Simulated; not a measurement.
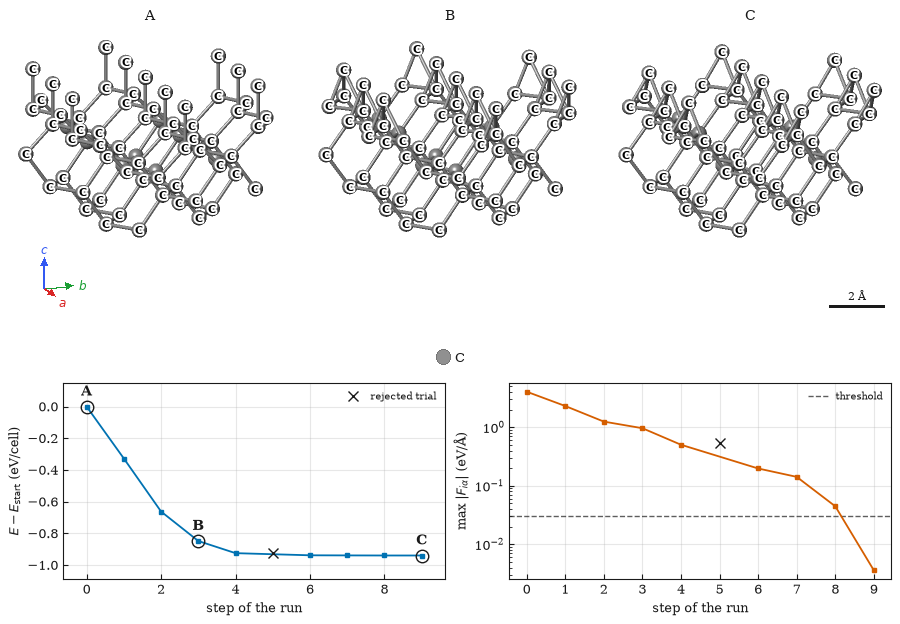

Frames of a constrained relaxation of a slab of composition C (cut from the Fd-3m phase), marked on the history of the run. The picture is a ball-and-stick view of the atoms within 5.8 Å of the atom that moves most (axes of the 3 × 2 repeat of the cell, outlined in the plane, without the vacuum), seen slightly off an axis.

Case: C put at a top C site. The slab is the (1 1 0) face of C with C on it. 6 atoms are held fixed.

All numbers below come from DFT PBEsol, scalar-relativistic, plane waves, PAW. Settings: plane-wave cutoff 420 eV; k-point mesh 11 × 8 × 1; occupations gaussian; smearing width 0.05 eV; collinear spin; dipole correction; atoms relaxed in a fixed cell; force threshold 0.03 eV/Å; at most 70 steps.

Question: What happens along the run?

Answer: After 8 accepted moves (9 points after the start) the energy has fallen by 0.939 eV per cell of the calculation. The largest force component left free by the constraints goes from 4.1 to 0.0036 eV/Å. The line search rejected the trial step at point 5 of the run, counted from 0. The atom that moves furthest is a C atom (0.65 Å at 72° to the normal (−c side)). The lattice vectors keep their values. Near-neighbour distances that change, for instance: C–C 2.085 → 1.727 Å, C–C 1.428 → 1.572 Å, C–C 1.520 → 1.426 Å, C–C 1.588 → 1.554 Å. Bond angles that change, for instance: C–C–C 135.7° → 174.5°, C–C–C 90.0° → 70.1°, C–C–C 123.3° → 106.1°. The program noted that the starting moments weren't kept. From step 0 to 3: a C atom moves most (0.42 Å), energy −0.848 eV per cell of the calculation. From step 3 to 9: a C atom moves most (0.24 Å), energy −91.4 meV per cell of the calculation.

Limits of the set-up: the periodic images lie only 2.5 Å apart, so the values are limited by the cell's size.

Run time: the PBEsol relaxation behind this (13 atoms in its input) took 14 min of wall time on one thread of Arm Neoverse V2, with a peak memory of 0.7 GiB. Command: `dft run input.yaml --threads 1 --pin off --max-ram 2560MiB --backend cpu --events-out ev --progress --plain --runs-dir out`. The host was shared with other jobs. The program was a development build.
